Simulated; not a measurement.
**K32S16O (cell charge −1, with a compensating background) (cell with a defect): density, localisation and related maps**

Input

```
crystal:
  lattice:
    - [7.4620771295, 7.4620771295, 7.4620771295]
    - [-7.4620771295, 7.4620771295, -7.4620771295]
    - [-7.4620771295, -7.4620771295, 7.4620771295]
  atoms:
    - { symbol: K, position: [0.7323880669, 0.0, 0.0], spin: 0.077 }
    - { symbol: K, position: [0.7492083111, 0.7478563758, 0.2492083111] }
    - { symbol: K, position: [-0.0013519353, 0.7507916889, 0.0] }
    - { symbol: K, position: [0.7521436242, 0.5013519353, 0.5013519353] }
    - { symbol: K, position: [0.0013519353, 0.5013519353, 0.2521436242] }
    - { symbol: K, position: [0.2507916889, 0.4986480647, 0.0] }
    - { symbol: K, position: [0.7492083111, 0.2492083111, 0.7478563758] }
    - { symbol: K, position: [0.0013519353, 0.2521436242, 0.5013519353] }
    - { symbol: K, position: [0.2478563758, 0.2492083111, 0.2492083111] }
    - { symbol: K, position: [0.5, 0.2323880669, 0.0], spin: 0.077 }
    - { symbol: K, position: [-0.0013519353, 0.0, 0.7507916889] }
    - { symbol: K, position: [0.2507916889, 0.0, 0.4986480647] }
    - { symbol: K, position: [0.5, 0.0, 0.2323880669], spin: 0.077 }
    - { symbol: K, position: [0.2676119331, 0.7676119331, 0.7676119331], spin: 0.077 }
    - { symbol: K, position: [0.5, 0.7507916889, 0.4986480647] }
    - { symbol: K, position: [0.5, 0.4986480647, 0.7507916889] }
    - { symbol: K, position: [0.2676119331, 0.0, 0.0], spin: 0.077 }
    - { symbol: K, position: [0.2507916889, 0.7507916889, 0.2521436242] }
    - { symbol: K, position: [0.5, 0.7676119331, 0.0], spin: 0.077 }
    - { symbol: K, position: [0.2478563758, 0.4986480647, 0.4986480647] }
    - { symbol: K, position: [0.5, 0.5013519353, 0.2492083111] }
    - { symbol: K, position: [0.7492083111, 0.5013519353, 0.0] }
    - { symbol: K, position: [0.2507916889, 0.2521436242, 0.7507916889] }
    - { symbol: K, position: [0.5, 0.2492083111, 0.5013519353] }
    - { symbol: K, position: [0.7323880669, 0.2323880669, 0.2323880669], spin: 0.077 }
    - { symbol: K, position: [0.0013519353, 0.2492083111, 0.0] }
    - { symbol: K, position: [0.5, 0.0, 0.7676119331], spin: 0.077 }
    - { symbol: K, position: [0.7492083111, 0.0, 0.5013519353] }
    - { symbol: K, position: [0.0013519353, 0.0, 0.2492083111] }
    - { symbol: K, position: [0.7521436242, 0.7507916889, 0.7507916889] }
    - { symbol: K, position: [-0.0013519353, 0.7478563758, 0.4986480647] }
    - { symbol: K, position: [-0.0013519353, 0.4986480647, 0.7478563758] }
    - { symbol: S, position: [0.5, 0.7413582074, 0.7413582074] }
    - { symbol: S, position: [0.5, 0.5, 0.0] }
    - { symbol: S, position: [0.75, 0.5, 0.75] }
    - { symbol: S, position: [0.5, 0.2586417926, 0.2586417926] }
    - { symbol: S, position: [0.7586417926, 0.2586417926, 0.0], spin: 0.077 }
    - { symbol: S, position: [0.0, 0.25, 0.75] }
    - { symbol: S, position: [0.5, 0.0, 0.5] }
    - { symbol: S, position: [0.7586417926, 0.0, 0.2586417926], spin: 0.077 }
    - { symbol: S, position: [0.0, 0.0, 0.0] }
    - { symbol: S, position: [0.2413582074, 0.0, 0.7413582074], spin: 0.077 }
    - { symbol: S, position: [0.75, 0.75, 0.5] }
    - { symbol: S, position: [0.0, 0.75, 0.25] }
    - { symbol: S, position: [0.2413582074, 0.7413582074, 0.0], spin: 0.077 }
    - { symbol: S, position: [0.0, 0.5, 0.5] }
    - { symbol: S, position: [0.25, 0.5, 0.25] }
    - { symbol: S, position: [0.25, 0.25, 0.5] }
    - { symbol: O, position: [0.5, 0.0, 0.0], spin: 0.077 }
  host:
    lattice:
      - [0.0, 3.7310385647, 3.7310385647]
      - [3.7310385647, 0.0, 3.7310385647]
      - [3.7310385647, 3.7310385647, 0.0]
    atoms:
      - { symbol: K, position: [0.75, 0.75, 0.75] }
      - { symbol: K, position: [0.25, 0.25, 0.25] }
      - { symbol: S, position: [0.0, 0.0, 0.0] }
total_charge: -1
basis:
  ecutwfc: 420
  xc_grid: 2
kpoints:
  mp_grid: { grid: [2, 2, 2], shift: [0.5, 0.5, 0.5] }
hamiltonian:
  xc: pbe
scf:
  occupations: { method: gaussian, width: 0.01 }
output:
  forces: true
  stress: false
  eigenvalues: true
  populations: true
  charged_corrections:
    defect_position: [0.5, 0.0, 0.0]
    epsilon: [[6.3831, 0.0, 0.0], [0.0, 6.3831, 0.0], [0.0, 0.0, 6.3831]]
  write_density: true
  write_potential: true
  elf: true
  volumetric_format: npy
magnetization:
  spin_polarized: true
relax:
  adjacent_minimum: "off"
  f_tol: 0.025
  max_steps: 45
```

Run with:

```sh
dft run input.yaml --threads 4 --pin off --max-ram 6144MiB --backend cpu --events-out ev --progress --plain --runs-dir out
```

The fields are those of the relaxed geometry.

Spin-polarised.

Computed with DFT PBE, scalar-relativistic, plane waves, PAW.

Core electrons are frozen (PAW), and the valence fields are smoothed inside the atomic spheres.

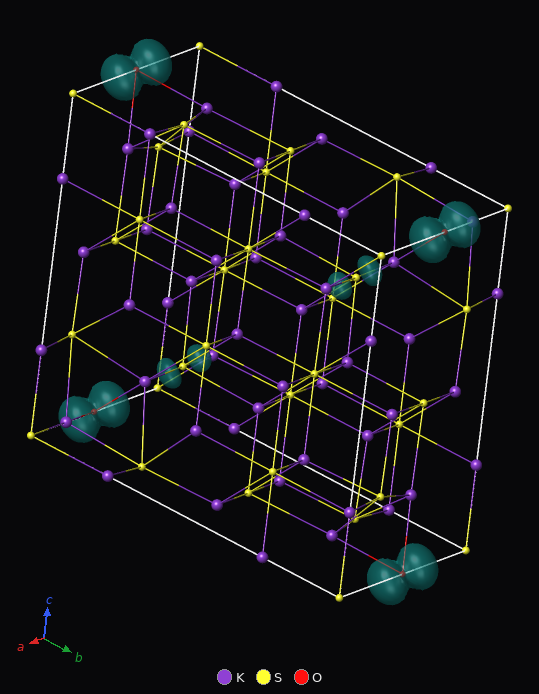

Figure 1. Isosurfaces of the spin density (up minus down) at +0.02 (teal) and −0.02 e/Å³ (pink), seen slightly off an axis. Sticks mark near contacts.

**Which atoms carry the moments, and with what signs?**

The spin density sits on O: +0.8 μB in one cell of 49 atoms, with smaller moments on S (up to +0.08 μB): a single local moment. The cell of the calculation (49 atoms) carries 1.0 μB of net spin moment. Only one sign reaches the isovalue.

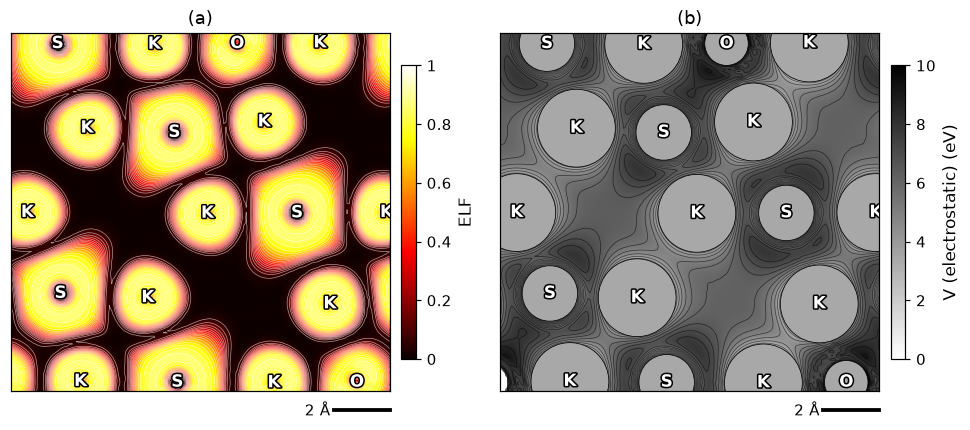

Figure 2. (a) ELF; (b) electrostatic potential (local pseudopotential plus Hartree) felt by an electron on the (010) plane of the calculation cell. Grey discs cover the atomic cores in the potential map.

**Describe what can be read from this map.**

- The plane passes through K, S and O nuclei.
- K–O (2.98 Å): the ELF is about 0.05 at the midpoint (a largely ionic contact).
- K–S (3.15 Å): the ELF peaks at about 0.85 in the valence shell of S, 0.9 Å from its nucleus, and drops to about 0.05 between the two atoms: an ionic contact with no shared pair.
- K–S (3.22 Å): the ELF peaks at about 0.85 in the valence shell of S, 0.9 Å from its nucleus, and drops to about 0.05 between the two atoms; an ionic contact with no shared pair.
- K–S (3.25 Å): the ELF peaks at about 0.85 in the valence shell of S, 0.9 Å from its nucleus, and drops to about 0.05 between the two atoms; an ionic contact with no shared pair.
- K–S (3.48 Å): the ELF is about 0.15 at the midpoint and 0.05 at its lowest between the atoms; an ionic contact with no shared pair.
- The features right at K lie inside the PAW spheres, where the map follows smoothed inner orbitals and isn't to be read closely.
- Outside the cores the potential energy rises away from the atoms and is highest about 1.2 Å from the nearest atoms; its zero is arbitrary.

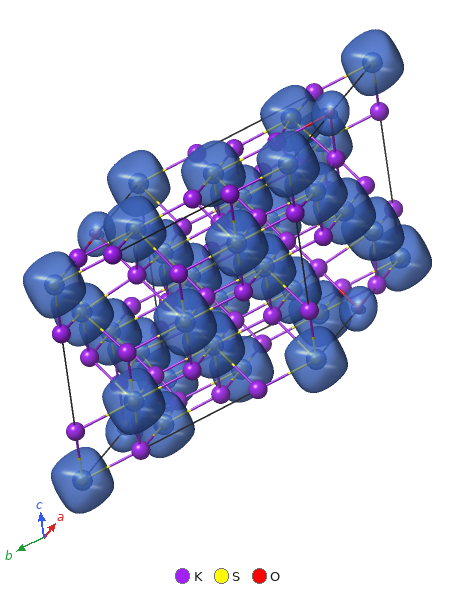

Figure 3. Isosurface of the electron localisation function at 0.65 (blue), seen at an oblique angle. Core shells and regions of very low density are left out. Sticks mark near contacts.

**What do the ELF domains correspond to?**

At this value the surface marks out one region wrapped around O (its valence shell) and 16 regions wrapped around S (the valence shell of each), counted in one cell of 49 atoms. Regions shared between cells count once.

**Metal or insulator at this level of theory?**

It is gapped, with a Kohn–Sham gap of 0.40 eV on the k-point mesh, an upper bound to the gap of this method.

Time and hardware: the PBE relaxation behind this (49 atoms in its input) took 5.3 min on 4 threads of Arm Neoverse V1, with a peak memory of 4.8 GiB. The machine was shared with other jobs. The program was a development build.
